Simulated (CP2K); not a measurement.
## Energy of ZrS along an even scaling of the cell

System: ZrS (2 atoms in the cell).
Method: Kohn-Sham DFT of a periodic cell, r2SCAN, GTH-SCAN with UZH-TZVP basis, no spin polarisation (CP2K 2026.2).

The 6 runs differ only in the geometry, by an even scaling of the cell at fixed fractional positions. The structure derives from an entry of the Crystallography Open Database.

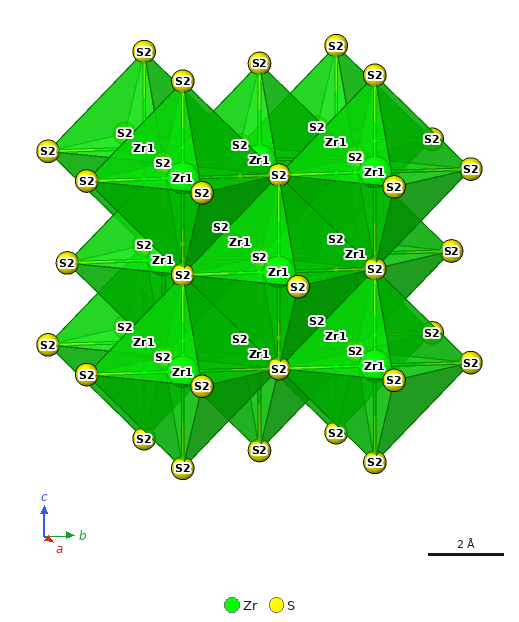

Figure 1. The structure of run 4 (polyhedral view of the cell 4 times as large as that of the calculation, set on its symmetry axes, seen slightly off an axis; polyhedra are completed across the faces of the cell; atoms are numbered from 1 in the order of the input). An atom can appear more than once, as a periodic image.

## Input of run 4
```
&GLOBAL
  PROJECT zrs_eos
  RUN_TYPE ENERGY_FORCE
  PRINT_LEVEL LOW
&END GLOBAL
&FORCE_EVAL
  METHOD QS
  STRESS_TENSOR ANALYTICAL
  &DFT
    BASIS_SET_FILE_NAME BASIS_MOLOPT_UZH
    POTENTIAL_FILE_NAME POTENTIAL_UZH
    WFN_RESTART_FILE_NAME previous-RESTART.kp
    &MGRID
      CUTOFF 700
      REL_CUTOFF 60
      NGRIDS 4
    &END MGRID
    &QS
      METHOD GPW
      EPS_DEFAULT 1.0E-10
    &END QS
    &KPOINTS
      SCHEME MONKHORST-PACK 9 9 9
      GAMMA_CENTERED T
      SYMMETRY T
      SYMMETRY_BACKEND SPGLIB
    &END KPOINTS
    &SCF
      SCF_GUESS RESTART
      EPS_SCF 1.0E-6
      MAX_SCF 100
      ADDED_MOS 13
      CHOLESKY OFF
      EPS_EIGVAL 1.0E-7
      &DIAGONALIZATION ON
        ALGORITHM STANDARD
      &END DIAGONALIZATION
      &MIXING ON
        METHOD BROYDEN_MIXING
        ALPHA 0.4
        BETA 1.5
        NBUFFER 8
      &END MIXING
      &SMEAR ON
        METHOD FERMI_DIRAC
        ELECTRONIC_TEMPERATURE [K] 580.226
      &END SMEAR
    &END SCF
    &XC
      &XC_FUNCTIONAL
        &MGGA_X_R2SCAN
        &END MGGA_X_R2SCAN
        &MGGA_C_R2SCAN
        &END MGGA_C_R2SCAN
      &END XC_FUNCTIONAL
    &END XC
    &PRINT
      &KPOINTS ON
      &END KPOINTS
      &MULLIKEN ON
      &END MULLIKEN
      &MO ON
        ENERGIES T
        OCCUPATION_NUMBERS T
        &EACH
          QS_SCF 0
        &END EACH
        ADD_LAST NUMERIC
      &END MO
    &END PRINT
  &END DFT
  &SUBSYS
    &CELL
      ABC 3.7368961561 3.7368961561 3.7368961561
      ALPHA_BETA_GAMMA 59.9999999984 59.9999999992 59.9999999994
      PERIODIC XYZ
    &END CELL
    &COORD
      Zr  0.0000000000 0.0000000000 0.0000000000
      S   3.7368961561 2.1574980017 1.5255814674
    &END COORD
    &KIND Zr
      BASIS_SET TZVP-MOLOPT-SCAN-GTH-q12
      POTENTIAL GTH-SCAN-q12
    &END KIND
    &KIND S
      BASIS_SET TZVP-MOLOPT-SCAN-GTH-q6
      POTENTIAL GTH-SCAN-q6
    &END KIND
    &PRINT
      &ATOMIC_COORDINATES ON
      &END ATOMIC_COORDINATES
      &CELL ON
      &END CELL
    &END PRINT
  &END SUBSYS
  &PRINT
    &FORCES ON
    &END FORCES
    &STRESS_TENSOR ON
    &END STRESS_TENSOR
  &END PRINT
&END FORCE_EVAL
```

Command:
```bash
OMP_NUM_THREADS=1 cp2k.psmp -i zrs_eos.inp -o zrs_eos.out
```

Lattice vectors (Å) and fractional positions of run 4:
```
   3.736896    0.000000    0.000000
   1.868448    3.236247    0.000000
   1.868448    1.078749    3.051163
Zr  0.000000  0.000000  0.000000
S   0.500000  0.500000  0.500000
```

Run 3 has the same physical settings and fractional positions; its lattice vectors (Å) are:
```
   3.687395    0.000000    0.000000
   1.843698    3.193378    0.000000
   1.843698    1.064459    3.010745
```

## Results, with one run withheld

```tsv
run	volume per atom (Å³)	free energy per atom, from the lowest run given (meV)	pressure (GPa)
1	17.003	16.65	8.44
2	17.364	1.74	4.84
3	17.726	?	?
4	18.450	0.00	−3.84
5	18.811	11.33	−6.15
6	19.173	27.37	−8.21
```

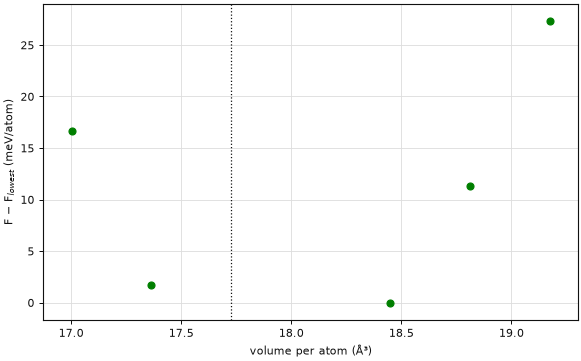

Figure 2. Free energy per atom of the runs given; the dotted line marks run 3.

Fit the runs given and predict run 3.

A cubic polynomial in V^(−2/3) (the Birch–Murnaghan form), fitted to the 5 runs given, misses them by at most 0.05 meV per atom. With x = V^(−2/3) − 0.14491 Å⁻², it reads F = −5.432 − 1843.7 x + 8.2833e+05 x² + 2.4509e+06 x³ (meV per atom). At run 3 it gives −5.48 meV per atom, and the run itself gives −5.49. The slope of the fit gives a pressure −dF/dV of 1.60 GPa there, and the run prints 1.62 GPa. The fit has its minimum at 17.922 Å³ per atom, where V d²F/dV² gives 142 GPa: the bulk modulus at this level, since symmetry fixes the shape and the positions.

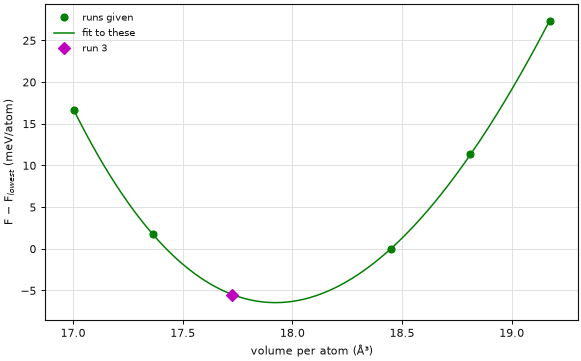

Figure 3. The fit and the withheld run.

## Some lines of the output (run 3)
```
[...]
 CELL| Volume [angstrom^3]:                                            35.452266
 CELL_REF| Volume [angstrom^3]:                                        35.452266
                        Smear method:                                FERMI_DIRAC
  Step     Update method      Time    Convergence         Total energy    Change
  Fermi energy:                                                 0.46509471976189
  Total energy:                                               -56.93600453490816
  Total energy (extrapolated to T->0):                        -56.93580313566112
 MO| E(Fermi):            0.465095 a.u.         12.655871 eV
 MO| Band gap:            0.139825 a.u.          3.804823 eV
 MO| Band gap:            0.153698 a.u.          4.182348 eV
 MO| Band gap:            0.152406 a.u.          4.147181 eV
 MO| Band gap:            0.114585 a.u.          3.118030 eV
 MO| Band gap:            0.137608 a.u.          3.744498 eV
```

Cost: 6 timed runs behind this (r2SCAN single point; inputs of 2 atoms) took 2.7 to 3.7 min of wall time each (median 3.4 min), on one thread of Intel Xeon 6975P-C (Granite Rapids). The hosts were shared with other jobs.
